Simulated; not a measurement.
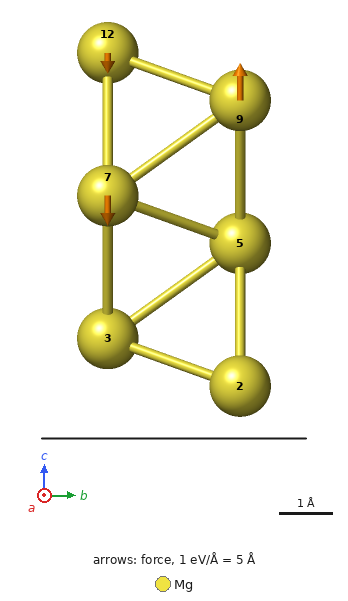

Starting geometry of a slab of composition Mg (cut from the P6_3/mmc phase) with the computed forces as orange arrows. The picture is a ball-and-stick view of the cell of the calculation, outlined in the plane, without the vacuum, seen along the a axis.

Case: clean slab, lower planes held. The slab is the (1 0 0) face of Mg. 6 atoms are held fixed.

Method: DFT PBE+D3(BJ), scalar-relativistic, plane waves, PAW. Settings: plane-wave cutoff 420 eV; k-point mesh 3 × 4 × 1; occupations gaussian; smearing width 0.1 eV; no spin polarisation; dipole correction; atoms relaxed in a fixed cell; force threshold 0.03 eV/Å; at most 70 steps.

What follows when this structure is relaxed?

It isn't relaxed: the largest force vector, on Mg atoms, is 0.14 eV/Å. The final displacements follow the starting forces only in part (cosine between the two patterns 0.82). Over 2 geometry steps the energy falls by 23.4 meV per cell of the calculation. Largest force component left free by the constraints: 0.14 eV/Å at the start, 0.0026 eV/Å at the end. The largest moves, 0.11 Å, are those of Mg atoms. The lattice vectors keep their values. Near-neighbour distances that change, for instance: Mg–Mg 3.113 → 3.181 Å, Mg–Mg 3.149 → 3.084 Å, Mg–Mg 3.113 → 3.072 Å, Mg–Mg 3.149 → 3.183 Å. The run took 7 s on 4 threads of AMD EPYC 9R45 (Zen 5), on a shared host, peak memory 1.4 GiB.
